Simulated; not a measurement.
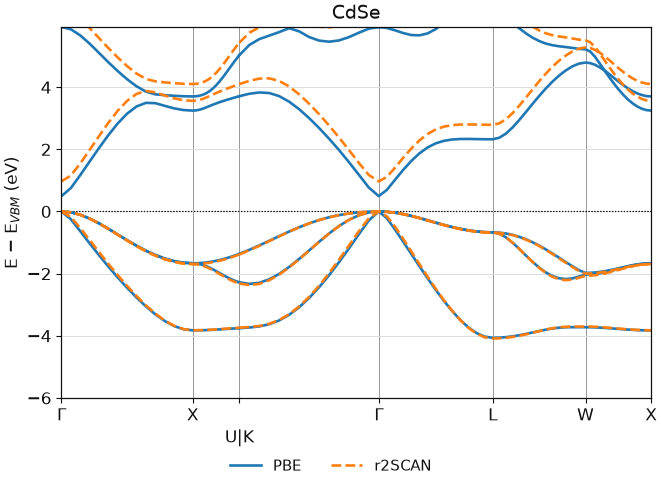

Band structures of CdSe, space group F-43m, 2 atoms in the cell, by two methods on the same cell. Each is counted from its own valence-band top.

> How do the methods compare?

PBE gives a gap of 0.49 eV along the path and r2SCAN gives a gap of 0.97 eV along the path. Over the top 3 filled bands the two differ by 0.02 eV on average.

Settings. PBE: DFT PBE, scalar-relativistic, plane waves, PAW, no spin polarisation, 10×10×10 k mesh, 420 eV cutoff, Gaussian smearing of 0.02 eV. r2SCAN: DFT r2SCAN, scalar-relativistic, plane waves, PAW, no spin polarisation, 10×10×10 k mesh, 500 eV cutoff.

Run times: of two timed runs behind this, the shorter took 29 s of wall time and the longer 39 s, on one thread of Intel Xeon Platinum 8488C (Sapphire Rapids). Shared hosts; development build.
